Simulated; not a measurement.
Given this structure:

```
Te Pt
1.0
     4.05334    0.00000    0.00000
    -2.02667    3.51030    0.00000
     0.00000    0.00000   22.81016
Te Pt
4 2
Direct
  0.66667 0.33333 0.32799
  0.33333 0.66667 0.44729
  0.66667 0.33333 0.55271
  0.33333 0.66667 0.67201
  0.00000 0.00000 0.38865
  0.00000 0.00000 0.61135
```

Question: Summarise the structure in words.

Answer: Its composition is Te₂Pt. In the cell are 4 Te, 2 Pt, which makes 2 formula units. Around each Te lie three Pt in a trigonal pyramidal arrangement at 2.70 to 2.72 Å. Each Pt is bonded to six Te in a distorted octahedral arrangement at 2.70 to 2.72 Å. The bonds build Te2Pt layers parallel to (001).

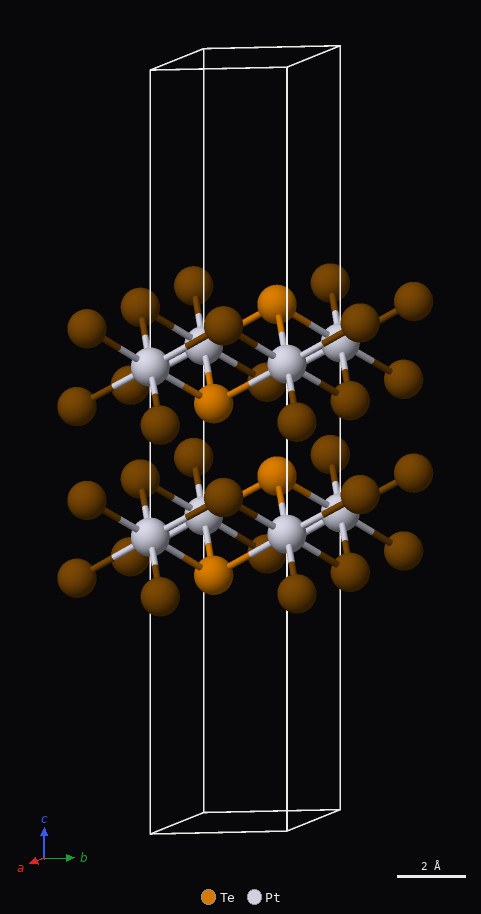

Structure drawing (ball-and-stick), viewed slightly off an axis. Atoms at the boundary of the simulation cell (the box) are drawn once for each face, edge or corner they touch. Bonded atoms from the next cells complete the picture, in fainter colours.

The structure was taken from a structure as deposited in the Crystallography Open Database, from which, or from its relaxed cell, a slab was cut. Earlier steps of the study may have refined or changed the cell and positions. The program was used for an electronic-structure calculation on it.

The PBE+D3(BJ) single point with spin-orbit coupling behind this (6 atoms in its input) needed 11 min (wall time) on 2 threads of Arm Neoverse V1, with a peak memory of 2.6 GiB. Command: `dft run input.yaml --threads 2 --pin off --max-ram 5632MiB --backend cpu --events-out ev --progress --plain --runs-dir out`. The host was shared, and the program was a development build.
